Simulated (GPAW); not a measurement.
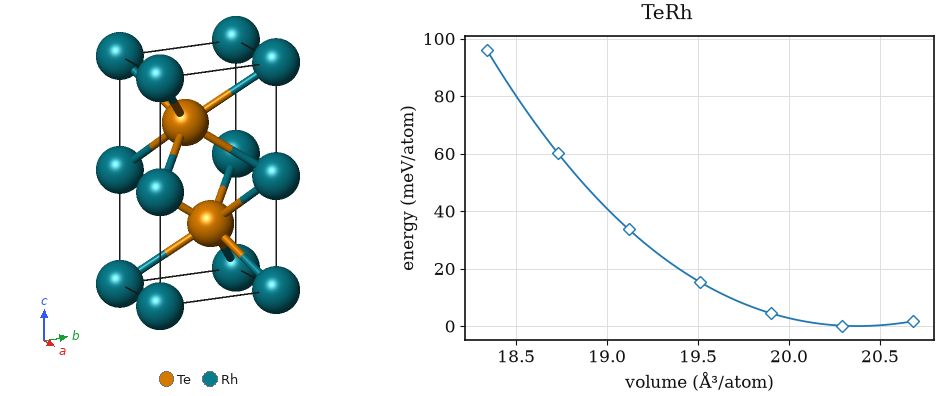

The picture above shows the energy against volume for TeRh, space group P6_3/mmc (No. 194). The conventional cell is drawn beside the plot.

Starting cell:
```
CELL_PARAMETERS angstrom
3.99000 0.00000 0.00000
-1.99500 3.45544 0.00000
0.00000 0.00000 5.66000
ATOMIC_POSITIONS crystal
Te 0.66667 0.33333 0.75000
Te 0.33333 0.66667 0.25000
Rh 0.00000 0.00000 0.50000
Rh 0.00000 0.00000 0.00000
```

How it was computed, with GPAW 26.7.0: PAW DFT in plane waves, on a grid or in atomic orbitals, no spin polarisation; energies at scaled volumes of the given cell, shape and fractions fixed, counted from the fit's minimum, third-order Birch-Murnaghan fit. Level: PBE.

- k mesh: 8×8×5
- occupations: Fermi–Dirac
- smearing width: 0.05 eV
- potentials: GPAW PAW data sets (gpaw data 1.2.1)
- wave cutoff: 600 eV
- program settings: basis pw

From this curve and the settings, what does the calculation give for the pressure at the same points?

The pressure falls from 16.80 GPa at volume 18.34 Å³/atom to −1.75 GPa at 20.68 Å³/atom, and changes sign near 20.38 Å³/atom.

```csv
volume (Å³/atom),pressure (GPa)
18.34,16.80
18.73,12.74
19.12,9.12
19.51,5.91
19.90,3.06
20.29,0.52
20.68,-1.75
```

Keep in mind: the atomic fractions, and in a volume scan the shape, are frozen while scaling, which makes layered, chain and framework solids too stiff.

Timing: the PBE equation of state behind this (4 atoms in its input) needed 7.5 min on one thread of AMD EPYC 7R13 (Zen 3). The host was shared, so the time is rough.
